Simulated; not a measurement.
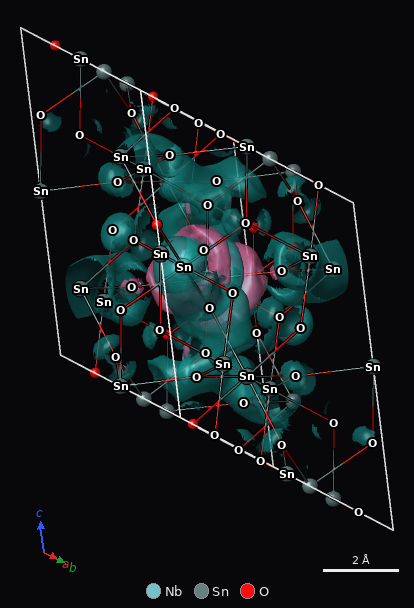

Figure. Nb on a tin site in SnO2 (48-site supercell, charge +1 at the neutral defect's positions). Change of density from the neutral defect, for each electron removed, positive where density is lost: teal surfaces at +0.004 and pink ones at −0.004 1/Å³, in the supercell (defect at the centre) seen slightly off an axis (the regions close to the nuclei are left out). Cores are masked to 1.0 Å (Nb), 0.9 Å (Sn) and 0.6 Å (O).

Host space group Pa-3; k mesh 2×2×2, Gaussian smearing of 0.05 eV; spin-polarised; the charge is compensated by a uniform background, with no correction for the cell's size. The host cell comes from a database of computed structures, not from a measurement. Periodic copies of the defect are only 9.0 Å apart, so its states may overlap. The defect started at one place with small seeded moments; other sites and spin states weren't tried.

Level of theory: DFT PBE, scalar-relativistic, plane waves, PAW.

Core electrons are frozen (PAW), so the fields are smoothed inside the atomic spheres.

### Where does the charge come from or go?

The map is the change of the whole density, so it holds the host's screening as well as the carrier: about 20 % of it stands above the even share that like atoms far from the site hold, and about 25 % lies on the seven atoms within 2.1 Å of the site, out of 48. The largest shares are on the Nb atom at the site (10 %).
Shares are sums over atomic cells sized by the Bader volumes.
The moment goes from 0.7 to 0.0 μB; a value that isn't whole means levels partly filled under the smearing.
The neutral cell has no gap at its Fermi level: its highest electrons sit in a partly filled band, so moments needn't be whole; PBE's narrow gaps, its spreading of carriers and the small cell can add to this.

Run times: 5.8 min (charged defect), 14 s (perfect supercell) and 6.6 min (neutral defect), on 4 threads of Arm Neoverse N1 (shared host).
